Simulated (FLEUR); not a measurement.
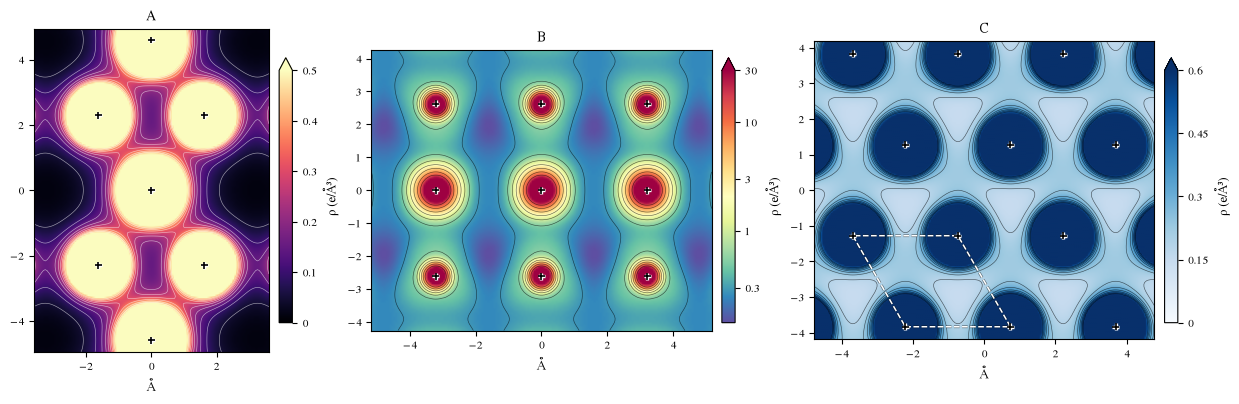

The total electron density of 3 systems, each on a plane through atoms (crosses mark nuclei in the plane).

Theory: FLEUR, Kohn-Sham DFT of a periodic cell, PBEsol, all-electron.

System 1: Si$_{2}$W, the (100) plane of the conventional cell. Space group I4/mmm.

```yaml
crystal:
  lattice:
    - [3.21380, 0.00000, 0.00000]
    - [0.00000, 3.21380, 0.00000]
    - [0.00000, 0.00000, 7.82990]
  atoms:
    - { symbol: W, position: [0.00000, 0.00000, 0.00000] }
    - { symbol: W, position: [0.50000, 0.50000, 0.50000] }
    - { symbol: Si, position: [0.00000, 0.00000, 0.66530] }
    - { symbol: Si, position: [0.50000, 0.50000, 0.16530] }
    - { symbol: Si, position: [0.00000, 0.00000, 0.33470] }
    - { symbol: Si, position: [0.50000, 0.50000, 0.83470] }
```

System 2: Ti, the (001) plane of the conventional cell. Space group P6₃/mmc.

```xyz
2
Lattice="2.9500 0.0000 0.0000 -1.4750 2.5548 0.0000 0.0000 0.0000 4.6800" Properties=species:S:1:pos:R:3 pbc="T T T"
Ti    1.4750    0.8516    3.5100
Ti    0.0000    1.7032    1.1700
```

System 3: In$_{2}$Au, the (011) plane of the conventional cell. Space group Fm-3m.

```
Au In
1.0
     6.50200    0.00000    0.00000
     0.00000    6.50200    0.00000
     0.00000    0.00000    6.50200
Au In
4 8
Direct
  0.00000 0.00000 0.00000
  0.50000 0.50000 0.00000
  0.50000 0.00000 0.50000
  0.00000 0.50000 0.50000
  0.75000 0.25000 0.25000
  0.25000 0.75000 0.25000
  0.25000 0.25000 0.75000
  0.75000 0.75000 0.75000
  0.25000 0.25000 0.25000
  0.75000 0.75000 0.25000
  0.75000 0.25000 0.75000
  0.25000 0.75000 0.75000
```

> Which map belongs to which system?

Panel A is system 3, In$_{2}$Au: the plane holds Au and In. In–Au (2.82 Å): ρ is about 0.32 e/Å³ halfway. Panel B is system 1, Si$_{2}$W: the plane holds W and Si. Si–W (2.62 Å): ρ is about 0.42 e/Å³ halfway. Panel C is system 2, Ti: the plane holds Ti. Ti–Ti (2.95 Å): ρ at the midpoint is about 0.19 e/Å³.

Time and hardware: 3 timed runs behind this (PBEsol single point; inputs of 2 to 3 atoms) needed 53 s to 5.1 min of wall time each, on 1 to 4 threads or MPI ranks of various Intel Xeon processors. Launch command of the longest: `inpgen -f crystal.txt -profile fastHighL; fleur_MPI`. The hosts were shared, so the times are rough.
